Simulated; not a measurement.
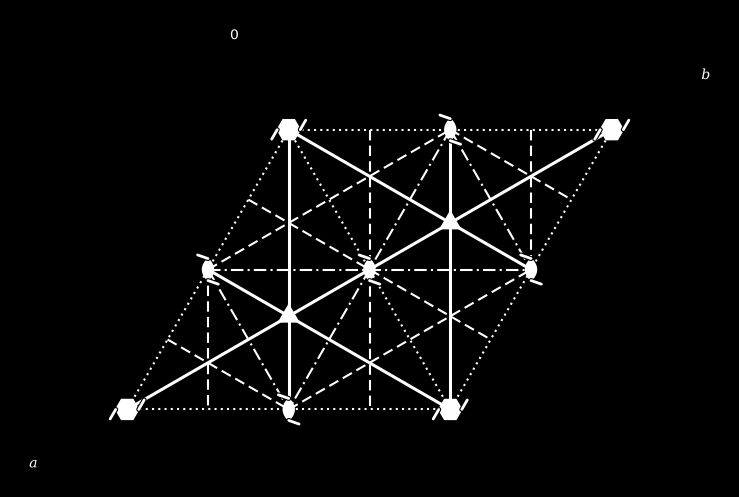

Symmetry elements of a space group, projected down c, computed from the operations of a computed or model structure of composition CuH.

Symbols follow the International Tables: origin at the upper left, the third axis towards the viewer; heavy, dashed, dotted, dash-dotted and dash-dot-dot lines are mirror, in-plane glide, out-of-plane glide, diagonal (n; with arrows d) and double (e) glide planes seen edge on; arrows at the rim are 2 (full head) and 2₁ (half head) axes in the plane; the corner sign is a plane parallel to the page; fractions are heights. Handed screw axes carry their printed symbol instead of tails.

Which space group is it?

P6_3mc (No. 186); primitive hexagonal, point group 6mm, 12 general positions a cell.

List the elements shown.

6₃ axes along c at (0, 0); 3 axes along c at (1/3, 2/3), (2/3, 1/3); 2₁ axes along c at (0, 1/2), (1/2, 0), (1/2, 1/2); mirror planes holding c and [1 2 0] or [2 1 0] or [−1 1 0]; in-plane glide planes holding c and [1 2 0] or [2 1 0] or [−1 1 0]; c glide planes normal to a*, at x = 0; n glide planes normal to a*, at x = 1/2; c glide planes normal to b*, at y = 0; n glide planes normal to b*, at y = 1/2; c glide planes holding c and [1 1 0]; diagonal glide planes holding c and [1 1 0]. Heights repeat every half period; positions are (a, b) fractions, modulo 1.

Cost: the PBE single point behind this (4 atoms in its input) needed 7.6 s of wall time on one thread (processor not recorded). The program was a development build.
